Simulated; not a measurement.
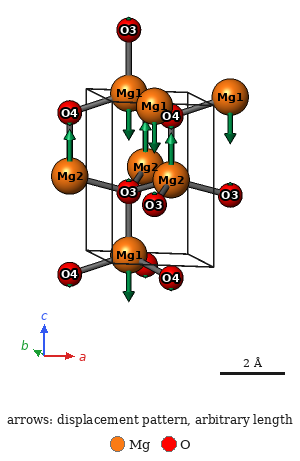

Lattice vibrations of a crystal of MgO, at the zone centre. The optical levels lie at 186 (×2), 429, 431, 497 (×2), 501 (×2), 517 cm⁻¹. One mode is drawn. Displacements are drawn as green arrows; their common scale and sign are arbitrary. Style: ball-and-stick. Shown: the cell of the calculation, slightly off an axis.

Level of theory: DFT PBE, scalar-relativistic, plane waves, PAW. Settings: plane-wave cutoff 420 eV; k-point mesh 12 × 12 × 6; occupations fixed; no spin polarisation.

Frequencies are those without the non-analytic (LO–TO) term.

Question: To which level does it belong?

Answer: The level at 429 cm⁻¹. This is the B₁ mode, optical level 2 of 6, counted from below, silent by symmetry (neither infrared- nor Raman-active). All motion is along c; atoms of one kind move against one another, with no net shift of any sublattice; it stretches short Mg–O bonds (2.01 Å); the kinetic energy is shared as Mg 99 %, O 1 %.

Cost: the PBE phonon run behind this took 11 min of wall time on one thread of Arm Neoverse V2, with a peak memory of 1.3 GiB. The command was `dft run input.yaml --threads 1 --pin off --max-ram 2560MiB --backend cpu --events-out ev --progress --plain --runs-dir out`. The host was shared with other jobs. The program was a development build.
